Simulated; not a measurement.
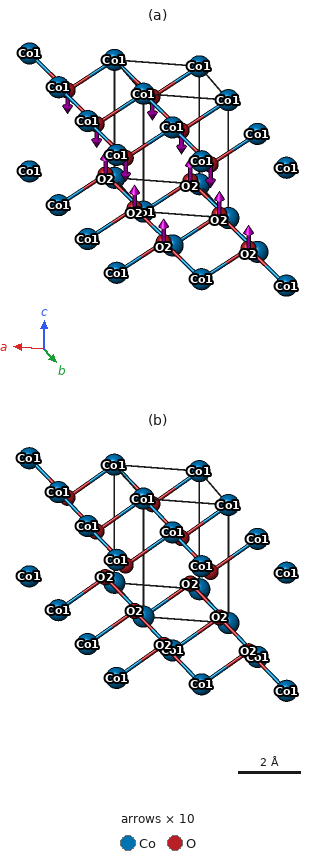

The structure of a crystal of CoO2 (set up in P-3m1) (cell charge +0.5) (coarse preliminary run) before (top) and after (bottom) a relaxation, at one scale. The purple arrows give the displacements, magnified 10 times.

Style: ball-and-stick. Shown: the cell of the calculation, repeated 2 × 3 × 1 with one cell outlined, from a free direction.

Case: input drawn at random.

These are results of DFT PBE, scalar-relativistic, plane waves, PAW, not measurements.

The input:
```yaml
crystal:
  lattice:
    - [2.8207980692, 0.0, 0.0]
    - [-1.4103990346, 2.4428827869, 0.0]
    - [0.0, 0.0, 4.2403]
  atoms:
    - { symbol: Co, position: [0.0, 0.0, 0.0], spin: 0.51 }
    - { symbol: O, position: [0.3333333333, 0.6666666667, 0.2] }
    - { symbol: O, position: [0.6666666667, 0.3333333333, 0.8] }
total_charge: 0.5
basis:
  ecutwfc: 320
kpoints:
  mp_grid: { grid: [3, 3, 2] }
hamiltonian:
  xc: pbe
scf:
  occupations: { method: gaussian, width: 0.1 }
  lower_state_search: "off"
output:
  forces: true
  stress: true
  eigenvalues: true
  populations: true
magnetization:
  spin_polarized: true
relax:
  adjacent_minimum: "off"
  f_tol: 0.05
  max_steps: 5
  cell: { fix: [shape] }
```

Run as
```bash
dft run input.yaml --threads 1 --pin off --max-ram 1331MiB --backend cpu --events-out ev --progress --plain --runs-dir out
```

### What changed between the two?

The run was cut off at its time limit before it had confirmed the relaxation, so the last structure need not be the relaxed one. After 4 geometry steps the energy has fallen by 14.8 meV per atom. The largest force component goes from 1.3 to 0.0016 eV/Å. The pressure goes from 16.10 to −0.02 GPa. The largest moves relative to the cell, 0.086 Å, are those of O2 and O3. O3 goes along −c. Co stays in place. The drawn cell changes as follows: a = b 2.821 → 2.825 Å (+0.1 %), c 4.240 → 4.246 Å (+0.1 %); the volume changes by +0.4 %. Some distances before and after: Co1–O2 1.836 → 1.880 Å. Bond angles that change, for instance: O2–Co1–O3 79.6° → 82.6°, O2–Co1–O2 100.4° → 97.4°, Co1–O2–Co1 100.4° → 97.4°. The space group stays P-3m1 (No. 164). The run took of the order of 11 core-seconds on a shared host.

Limits of the set-up: the cutoff lies below the recommended one; the cell is charged, on a uniform background, and energies carry no finite-size correction.
